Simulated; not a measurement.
**Run report: Ge₅H₂, geometry relaxation (part 1 of 3)**

Ge₅H₂ (slab, 28 atoms in the cell), computed with DFT LDA, scalar-relativistic, plane waves, PAW, no spin polarisation.

The structure derives from an entry of the Crystallography Open Database. The input holds or restrains some coordinates.

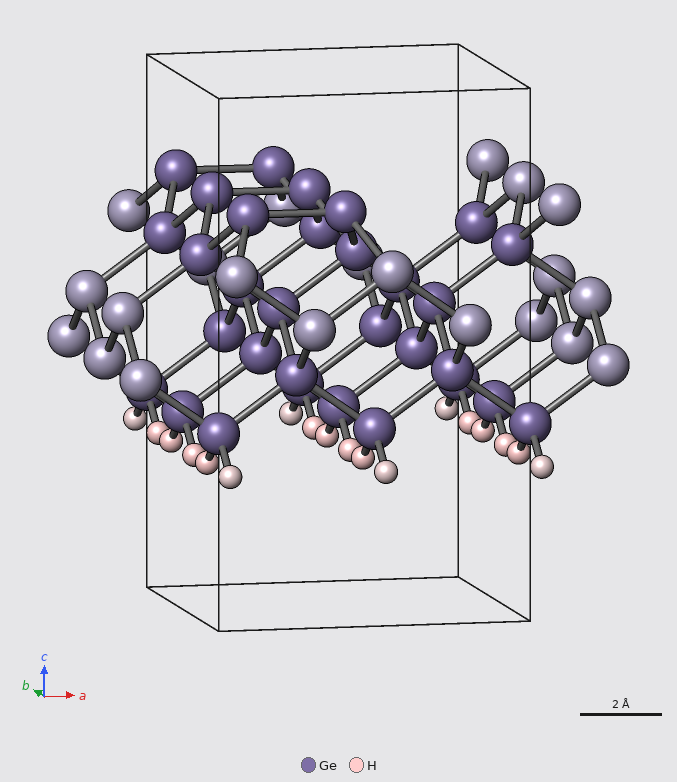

Fig. 1: The structure as given in the input (ball-and-stick view of the cell of the calculation, with the vacuum cut short, seen slightly off an axis; neighbours outside the cell are drawn fainter). An atom can appear more than once, as a periodic image.

### Input file
```yaml
crystal:
  lattice:
    - [7.9504584305, 0.0, 0.0]
    - [0.0, 7.9504584305, 0.0]
    - [0.0, 0.0, 19.3782629924]
  atoms:
    - { symbol: Ge, position: [0.5, 0.5, 0.253192968] }
    - { symbol: Ge, position: [0.5, 0.0, 0.253192968] }
    - { symbol: Ge, position: [0.0, 0.5, 0.253192968] }
    - { symbol: Ge, position: [0.0, 0.0, 0.253192968] }
    - { symbol: Ge, position: [0.75, 0.5, 0.325720406] }
    - { symbol: Ge, position: [0.75, 0.0, 0.325720406] }
    - { symbol: Ge, position: [0.25, 0.5, 0.325720406] }
    - { symbol: Ge, position: [0.25, 0.0, 0.325720406] }
    - { symbol: Ge, position: [0.75, 0.75, 0.398247844] }
    - { symbol: Ge, position: [0.75, 0.25, 0.398247844] }
    - { symbol: Ge, position: [0.25, 0.75, 0.398247844] }
    - { symbol: Ge, position: [0.25, 0.25, 0.398247844] }
    - { symbol: Ge, position: [0.0, 0.75, 0.470775282] }
    - { symbol: Ge, position: [0.0, 0.25, 0.470775282] }
    - { symbol: Ge, position: [0.5, 0.75, 0.470775282] }
    - { symbol: Ge, position: [0.5, 0.25, 0.470775282] }
    - { symbol: Ge, position: [0.0940341509, 0.0, 0.5355620881] }
    - { symbol: Ge, position: [0.0940341509, 0.5, 0.5355620881] }
    - { symbol: Ge, position: [0.4059658491, 0.0, 0.5355620881] }
    - { symbol: Ge, position: [0.4059658491, 0.5, 0.5355620881] }
    - { symbol: H, position: [0.5, 0.6612359392, 0.2064168497] }
    - { symbol: H, position: [0.5, 0.3387640608, 0.2064168497] }
    - { symbol: H, position: [0.5, 0.1612359392, 0.2064168497] }
    - { symbol: H, position: [0.5, -0.1612359392, 0.2064168497] }
    - { symbol: H, position: [0.0, 0.3387640608, 0.2064168497] }
    - { symbol: H, position: [0.0, 0.6612359392, 0.2064168497] }
    - { symbol: H, position: [0.0, -0.1612359392, 0.2064168497] }
    - { symbol: H, position: [0.0, 0.1612359392, 0.2064168497] }
basis:
  ecutwfc: 420
kpoints:
  mp_grid: { grid: [3, 3, 1] }
hamiltonian:
  xc: lda
scf:
  occupations: { method: gaussian, width: 0.05 }
output:
  forces: true
  eigenvalues: true
  write_density: true
  write_potential: true
  elf: true
  volumetric_format: npy
relax:
  adjacent_minimum: "off"
  f_tol: 0.03
  max_steps: 40
  constraints: [{ sites: [0, 1, 2, 3, 4, 5, 6, 7] }]
efield:
  axis: 3
  dipole_correction: true
  ramp_width: 0.04
```

Run on 4 threads of Intel Xeon (Granite Rapids), 16 GiB of memory available, shared host.

Command:
```bash
dft run input.yaml --threads 4 --pin off --max-ram 12288MiB --backend cpu --events-out ev --progress --plain --runs-dir out
```

### Output
```
Engine: dft, x86_64-unknown-linux-gnu
Pseudopotentials: kind: paw
Pseudopotential: Ge, paw, valence charge 14, recommended cutoff 420 eV (normal), Ge.paw
Pseudopotential: H, paw, valence charge 1, recommended cutoff 420 eV (normal), H.paw
Functional definition: SPW92
  exchange = slater_x
  correlation = pw_c
Crystal: 28 atoms, lattice volume = 1224.896 Å³
Basis set: ecut = 420 eV, 23905 PW (Γ)
Bands: 173, of which v1, the nominal top of the filled ones, is band 144 counted from 1 (143 counted from 0)
Symmetry: 8 space group operations
Space group: Pmm2 (ITA 25), of the structure as read, at distance tolerance 1.1e-4 Å
k-points: 4 of 9
Non-local potential: Ge, projectors of the file, l = 0: 2, l = 1: 2, l = 2: 3, l = 3: 1
Non-local potential: H, projectors of the file, l = 0: 2, l = 1: 1
PAW form: soft (Blöchl's): semilocal exchange-correlation on the pseudo side does not see the compensation charge
PAW frozen core: Ge, regenerated for the run's functional, and the local potential with it (the file was generated under x = pbe(κ = 0.804, μ = 0.2195149727645171), c = pbe(β = 0.06672455060314922))
PAW one-centre angular grid: Ge, 590 points (default); XC on 64 Gauss nodes
PAW one-centre angular grid: H, 110 points (default); XC on 64 Gauss nodes
Initial density: superposition of atomic densities (neutral atoms: chi_scale 0, normalization atom), corrected by the library's trained network
Initial wavefunctions: pseudopotential atomic-orbital guess
Functional: x = slater, c = lda
SCF iter   1: F=—  HF=-84431.113334 eV  |F-HF|=—  |Δ(HF+E_count)|=         —  Δρ=4.60e-3  dr2=5.52e-1  ethr=1.77e-3  p=-0.170 e·Å  D=-2.51e-2 V/Å  ΔV_dip=0.49 eV  dr2_dipole=1.05e-1  V_vac-E_F(+/−)=5.01/4.52 eV  ⟨swp⟩=5.5  Hψ=2442  notcnv=0  defer=51
efield: sawtooth ramp at fractional position 0.8510 (placed from the atoms, in the widest stretch of the axis that holds none; the zero of the levels goes with the place), width 0.0400; the density the first Hamiltonian is built on has a dipole p = -0.170 e·Å; the dipole correction subtracts the counter field D = -2.51e-2 V/Å, which shifts the + side's vacuum level by +0.49 eV against the − side's; the planar-averaged density in the ramp window peaks in size at 7.6e-5 e/Å³
preconditioner: auto → LDOS  [insulator: Δε(μ)=0.087 eV  Ē_g=21.752 eV  σ=0.050 eV  W_gap=0.78  n_scr=200 (ndim 8)  ℏωp=18.0 eV  f_vac=0.567  D(μ)=9.41/eV (n_scr^D=38)  ε∞_Penn≈1.7  β→1.0]
SCF iter   2: F=—  HF=-84431.046892 eV  |F-HF|=—  |Δ(HF+E_count)|=   6.64e-2  Δρ=2.22e-3  dr2=1.43e-1  ethr=1.92e-4  p=-0.178 e·Å  D=-2.62e-2 V/Å  ΔV_dip=0.51 eV  dr2_dipole=8.25e-3  V_vac-E_F(+/−)=4.97/4.46 eV  ⟨swp⟩=3.0  Hψ=997  notcnv=0  defer=92
SCF iter   3: F=—  HF=-84431.006176 eV  |F-HF|=—  |Δ(HF+E_count)|=   4.07e-2  Δρ=6.87e-4  dr2=3.96e-2  ethr=4.97e-5  p=-0.134 e·Å  D=-1.98e-2 V/Å  ΔV_dip=0.38 eV  dr2_dipole=1.30e-2  V_vac-E_F(+/−)=4.97/4.58 eV  ⟨swp⟩=3.2  Hψ=1348  notcnv=0  defer=92
SCF iter   4: F=—  HF=-84431.002221 eV  |F-HF|=—  |Δ(HF+E_count)|=   3.95e-3  Δρ=4.14e-4  dr2=1.17e-2  ethr=1.38e-5  p=-0.121 e·Å  D=-1.79e-2 V/Å  ΔV_dip=0.35 eV  dr2_dipole=3.24e-3  V_vac-E_F(+/−)=4.94/4.59 eV  ⟨swp⟩=2.8  Hψ=1113  notcnv=0  defer=92
SCF iter   5: F=—  HF=-84431.000832 eV  |F-HF|=—  |Δ(HF+E_count)|=   1.39e-3  Δρ=2.12e-4  dr2=2.51e-3  ethr=4.06e-6  p=-0.111 e·Å  D=-1.65e-2 V/Å  ΔV_dip=0.32 eV  dr2_dipole=6.83e-4  V_vac-E_F(+/−)=4.92/4.60 eV  ⟨swp⟩=3.0  Hψ=1258  notcnv=0  defer=92
SCF iter   6: F=—  HF=-84431.000476 eV  |F-HF|=—  |Δ(HF+E_count)|=   3.56e-4  Δρ=1.00e-4  dr2=4.33e-4  ethr=8.72e-7  p=-0.102 e·Å  D=-1.51e-2 V/Å  ΔV_dip=0.29 eV  dr2_dipole=2.41e-5  V_vac-E_F(+/−)=4.91/4.62 eV  ⟨swp⟩=3.0  Hψ=1159  notcnv=0  defer=92
SCF iter   7: F=—  HF=-84431.000404 eV  |F-HF|=—  |Δ(HF+E_count)|=   7.17e-5  Δρ=3.82e-5  dr2=4.06e-5  ethr=1.50e-7  p=-0.101 e·Å  D=-1.49e-2 V/Å  ΔV_dip=0.29 eV  dr2_dipole=7.69e-7  V_vac-E_F(+/−)=4.90/4.61 eV  ⟨swp⟩=2.0  Hψ=903  notcnv=0  defer=92
SCF iter   8: F=-84431.000397 eV  HF=-84431.000401 eV  |F-HF|=3.95e-6  |Δ(HF+E_count)|=   3.70e-6  Δρ=1.34e-5  dr2=4.61e-6  ethr=7.81e-9  p=-0.101 e·Å  D=-1.49e-2 V/Å  ΔV_dip=0.29 eV  dr2_dipole=4.91e-7  V_vac-E_F(+/−)=4.90/4.62 eV  ⟨swp⟩=18.5  Hψ=6952  notcnv=0
SCF 1 converged in 8 iterations: F = -84431.000397 eV  dr2 = 4.61e-6
  greatest PAW one-centre occupation: 0.998 electrons in one spin orbital (limit 2), on the Ge atom at site 11 (counted from 0), in its partial waves of l = 2
relax step   1: F+E_penalty+E_count = -84431.00039668 eV  Δ(F+E_penalty+E_count) = +0.000e0 eV  max|allowed force component| = 5.360e-1 eV/Å  Δτ_max = 0.0000 Å  (8 SCF iters, dr2 threshold 2.25e-5 eV, accepted)
Initial density: handed on by an earlier stage of this run
Initial wavefunctions: those handed on with the density
iter 1 solved again at ethr=4.59e-5 eV; its pass at ethr=3.10e-3 eV (dr2=1.32e-1 eV) is discarded
SCF iter   1: F=—  HF=-84431.297166 eV  |F-HF|=—  |Δ(HF+E_count)|=         —  Δρ=3.28e-3  dr2=1.33e-1  ethr=4.59e-5  p=-0.100 e·Å  D=-1.48e-2 V/Å  ΔV_dip=0.29 eV  dr2_dipole=1.62e-2  V_vac-E_F(+/−)=4.78/4.49 eV  ⟨swp⟩=1.5  Hψ=2025  notcnv=0  defer=93
efield: sawtooth ramp at fractional position 0.8510 (handed on by an earlier solve), width 0.0400; the density the first Hamiltonian is built on has a dipole p = -0.100 e·Å; the dipole correction subtracts the counter field D = -1.48e-2 V/Å, which shifts the + side's vacuum level by +0.29 eV against the − side's; the planar-averaged density in the ramp window peaks in size at 2.0e-5 e/Å³
preconditioner: auto → LDOS  [metal: Δε(μ)=0.046 eV  Ē_g=21.827 eV  σ=0.050 eV  W_gap=0.44  n_scr=200 (ndim 8)  ℏωp=18.0 eV  f_vac=0.568  D(μ)=8.29/eV (n_scr^D=26)  β→1.0]
SCF iter   2: F=—  HF=-84431.290297 eV  |F-HF|=—  |Δ(HF+E_count)|=   6.87e-3  Δρ=1.44e-3  dr2=9.25e-2  ethr=4.59e-5  p=-0.031 e·Å  D=-4.63e-3 V/Å  ΔV_dip=0.09 eV  dr2_dipole=3.84e-3  V_vac-E_F(+/−)=4.78/4.69 eV  ⟨swp⟩=3.2  Hψ=1309  notcnv=0  defer=93
SCF iter   3: F=—  HF=-84431.266137 eV  |F-HF|=—  |Δ(HF+E_count)|=   2.42e-2  Δρ=4.34e-4  dr2=7.58e-3  ethr=3.21e-5  p=-0.085 e·Å  D=-1.26e-2 V/Å  ΔV_dip=0.24 eV  dr2_dipole=1.01e-4  V_vac-E_F(+/−)=4.79/4.55 eV  ⟨swp⟩=2.2  Hψ=1015  notcnv=0  defer=93
SCF iter   4: F=—  HF=-84431.264403 eV  |F-HF|=—  |Δ(HF+E_count)|=   1.73e-3  Δρ=1.20e-4  dr2=5.50e-4  ethr=2.63e-6  p=-0.082 e·Å  D=-1.21e-2 V/Å  ΔV_dip=0.23 eV  dr2_dipole=1.76e-4  V_vac-E_F(+/−)=4.80/4.56 eV  ⟨swp⟩=2.2  Hψ=1093  notcnv=0  defer=93
SCF iter   5: F=—  HF=-84431.264335 eV  |F-HF|=—  |Δ(HF+E_count)|=   6.81e-5  Δρ=5.96e-5  dr2=1.63e-4  ethr=1.91e-7  p=-0.079 e·Å  D=-1.17e-2 V/Å  ΔV_dip=0.23 eV  dr2_dipole=1.43e-5  V_vac-E_F(+/−)=4.80/4.57 eV  ⟨swp⟩=2.0  Hψ=965  notcnv=0  defer=93
SCF iter   6: F=—  HF=-84431.264321 eV  |F-HF|=—  |Δ(HF+E_count)|=   1.34e-5  Δρ=3.48e-5  dr2=6.27e-5  ethr=5.65e-8  p=-0.081 e·Å  D=-1.19e-2 V/Å  ΔV_dip=0.23 eV  dr2_dipole=2.02e-5  V_vac-E_F(+/−)=4.80/4.57 eV  ⟨swp⟩=2.0  Hψ=717  notcnv=0  defer=93
SCF iter   7: F=-84431.264305 eV  HF=-84431.264312 eV  |F-HF|=7.37e-6  |Δ(HF+E_count)|=   9.05e-6  Δρ=1.19e-5  dr2=6.99e-6  ethr=6.24e-9  p=-0.080 e·Å  D=-1.18e-2 V/Å  ΔV_dip=0.23 eV  dr2_dipole=9.65e-7  V_vac-E_F(+/−)=4.80/4.57 eV  ⟨swp⟩=18.0  Hψ=5693  notcnv=0
SCF 2 converged in 7 iterations: F = -84431.264305 eV  dr2 = 6.99e-6
relax step   2: F+E_penalty+E_count = -84431.26430484 eV  Δ(F+E_penalty+E_count) = -2.639e-1 eV  max|allowed force component| = 1.313e-1 eV/Å  Δτ_max = 0.0996 Å  (7 SCF iters, dr2 threshold 1.80e-5 eV, accepted)
SCF iter   1: F=—  HF=-84431.282418 eV  |F-HF|=—  |Δ(HF+E_count)|=         —  Δρ=8.31e-4  dr2=8.20e-3  ethr=2.50e-5  p=-0.080 e·Å  D=-1.18e-2 V/Å  ΔV_dip=0.23 eV  dr2_dipole=6.38e-4  V_vac-E_F(+/−)=4.76/4.53 eV  ⟨swp⟩=2.2  Hψ=1067  notcnv=0  defer=93
efield: sawtooth ramp at fractional position 0.8510 (handed on by an earlier solve), width 0.0400; the density the first Hamiltonian is built on has a dipole p = -0.080 e·Å; the dipole correction subtracts the counter field D = -1.18e-2 V/Å, which shifts the + side's vacuum level by +0.23 eV against the − side's; the planar-averaged density in the ramp window peaks in size at 2.0e-5 e/Å³
preconditioner: auto → LDOS  [metal: Δε(μ)=0.041 eV  Ē_g=21.843 eV  σ=0.050 eV  W_gap=0.38  n_scr=200 (ndim 8)  ℏωp=18.0 eV  f_vac=0.570  D(μ)=8.36/eV (n_scr^D=26)  β→1.0]
SCF iter   2: F=—  HF=-84431.281708 eV  |F-HF|=—  |Δ(HF+E_count)|=   7.11e-4  Δρ=3.16e-4  dr2=4.98e-3  ethr=2.85e-6  p=-0.113 e·Å  D=-1.67e-2 V/Å  ΔV_dip=0.32 eV  dr2_dipole=8.59e-4  V_vac-E_F(+/−)=4.76/4.44 eV  ⟨swp⟩=2.5  Hψ=968  notcnv=0  defer=93
SCF iter   3: F=—  HF=-84431.280450 eV  |F-HF|=—  |Δ(HF+E_count)|=   1.26e-3  Δρ=9.17e-5  dr2=5.43e-4  ethr=1.73e-6  p=-0.093 e·Å  D=-1.37e-2 V/Å  ΔV_dip=0.27 eV  dr2_dipole=1.08e-4  V_vac-E_F(+/−)=4.77/4.50 eV  ⟨swp⟩=2.0  Hψ=769  notcnv=0  defer=93
SCF iter   4: F=—  HF=-84431.280571 eV  |F-HF|=—  |Δ(HF+E_count)|=   1.21e-4  Δρ=2.45e-5  dr2=1.30e-5  ethr=1.89e-7  p=-0.095 e·Å  D=-1.40e-2 V/Å  ΔV_dip=0.27 eV  dr2_dipole=1.17e-6  V_vac-E_F(+/−)=4.77/4.49 eV  ⟨swp⟩=2.0  Hψ=751  notcnv=0  defer=93
SCF iter   5: F=—  HF=-84431.280569 eV  |F-HF|=—  |Δ(HF+E_count)|=   2.19e-6  Δρ=7.02e-6  dr2=1.57e-6  ethr=4.50e-9  p=-0.095 e·Å  D=-1.41e-2 V/Å  ΔV_dip=0.27 eV  dr2_dipole=6.77e-9  V_vac-E_F(+/−)=4.77/4.49 eV  ⟨swp⟩=2.0  Hψ=974  notcnv=0  defer=93
SCF iter   6: F=-84431.280569 eV  HF=-84431.280569 eV  |F-HF|=1.26e-7  |Δ(HF+E_count)|=   2.65e-7  Δρ=2.74e-6  dr2=2.18e-7  ethr=3.74e-10  p=-0.095 e·Å  D=-1.41e-2 V/Å  ΔV_dip=0.27 eV  dr2_dipole=1.67e-9  V_vac-E_F(+/−)=4.77/4.49 eV  ⟨swp⟩=17.0  Hψ=5345  notcnv=0
SCF 3 converged in 6 iterations: F = -84431.280569 eV  dr2 = 2.18e-7
relax step   3: F+E_penalty+E_count = -84431.28056869 eV  Δ(F+E_penalty+E_count) = -1.626e-2 eV  max|allowed force component| = 3.376e-2 eV/Å  Δτ_max = 0.0239 Å  (6 SCF iters, dr2 threshold 1.08e-6 eV, accepted)
SCF iter   1: F=—  HF=-84431.280692 eV  |F-HF|=—  |Δ(HF+E_count)|=         —  Δρ=9.33e-5  dr2=7.31e-5  ethr=4.34e-7  p=-0.095 e·Å  D=-1.41e-2 V/Å  ΔV_dip=0.27 eV  dr2_dipole=1.36e-6  V_vac-E_F(+/−)=4.76/4.49 eV  ⟨swp⟩=2.0  Hψ=1026  notcnv=0  defer=84
efield: sawtooth ramp at fractional position 0.8510 (handed on by an earlier solve), width 0.0400; the density the first Hamiltonian is built on has a dipole p = -0.095 e·Å; the dipole correction subtracts the counter field D = -1.41e-2 V/Å, which shifts the + side's vacuum level by +0.27 eV against the − side's; the planar-averaged density in the ramp window peaks in size at 1.9e-5 e/Å³
preconditioner: auto → LDOS  [metal: Δε(μ)=0.046 eV  Ē_g=21.834 eV  σ=0.050 eV  W_gap=0.43  n_scr=200 (ndim 8)  ℏωp=18.0 eV  f_vac=0.569  D(μ)=8.16/eV (n_scr^D=26)  β→1.0]
SCF iter   2: F=—  HF=-84431.280914 eV  |F-HF|=—  |Δ(HF+E_count)|=   2.22e-4  Δρ=2.80e-5  dr2=3.74e-5  ethr=2.54e-8  p=-0.094 e·Å  D=-1.39e-2 V/Å  ΔV_dip=0.27 eV  dr2_dipole=7.83e-6  V_vac-E_F(+/−)=4.76/4.50 eV  ⟨swp⟩=3.0  Hψ=1462  notcnv=0  defer=84
SCF iter   3: F=—  HF=-84431.280906 eV  |F-HF|=—  |Δ(HF+E_count)|=   7.57e-6  Δρ=9.71e-6  dr2=4.84e-6  ethr=1.30e-8  p=-0.095 e·Å  D=-1.41e-2 V/Å  ΔV_dip=0.27 eV  dr2_dipole=3.41e-7  V_vac-E_F(+/−)=4.76/4.49 eV  ⟨swp⟩=2.2  Hψ=923  notcnv=0  defer=84
SCF iter   4: F=—  HF=-84431.280906 eV  |F-HF|=—  |Δ(HF+E_count)|=   9.30e-7  Δρ=2.68e-6  dr2=3.67e-7  ethr=1.68e-9  p=-0.095 e·Å  D=-1.40e-2 V/Å  ΔV_dip=0.27 eV  dr2_dipole=4.30e-8  V_vac-E_F(+/−)=4.76/4.49 eV  ⟨swp⟩=2.0  Hψ=759  notcnv=0  defer=84
SCF iter   5: F=-84431.280905 eV  HF=-84431.280906 eV  |F-HF|=8.66e-8  |Δ(HF+E_count)|=   4.75e-8  Δρ=1.32e-6  dr2=8.72e-8  ethr=3.47e-11  p=-0.095 e·Å  D=-1.40e-2 V/Å  ΔV_dip=0.27 eV  dr2_dipole=1.65e-8  V_vac-E_F(+/−)=4.77/4.49 eV  ⟨swp⟩=13.8  Hψ=4807  notcnv=0
SCF 4 converged in 5 iterations: F = -84431.280905 eV  dr2 = 8.72e-8
relax step   4: F+E_penalty+E_count = -84431.28090543 eV  Δ(F+E_penalty+E_count) = -3.367e-4 eV  max|allowed force component| = 3.588e-3 eV/Å  Δτ_max = 0.0035 Å  (5 SCF iters, accepted)
```

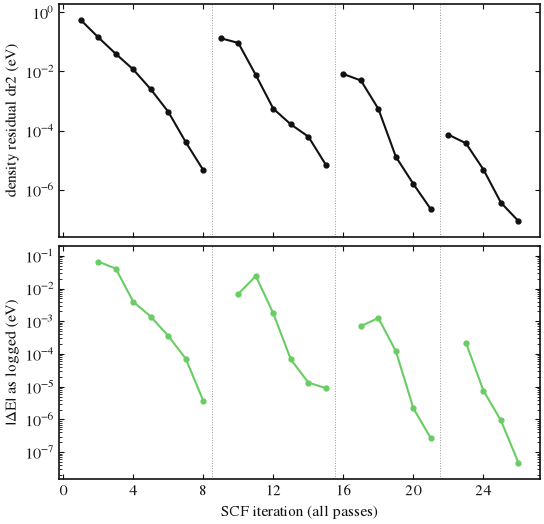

Fig. 2: Convergence of the self-consistent field: density residual dr2 and size of the energy change against the SCF iteration. The dotted lines part the SCF passes of the relaxation: geometry steps, rejected trials and re-solves on a re-selected basis. The passes take 8, 7, 6 and 5 iterations.

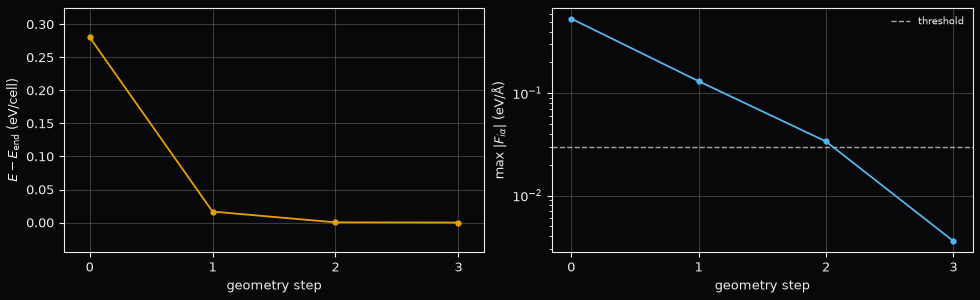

Fig. 3: Progress of the restrained relaxation, step by step (the first geometry is step 0 here and step 1 in the log).

Run time: the LDA relaxation behind this (28 atoms in its input) took 56 s of wall time on 4 threads of Intel Xeon 6975P-C (Granite Rapids). The machine was shared, so the time is rough. The program was a development build.
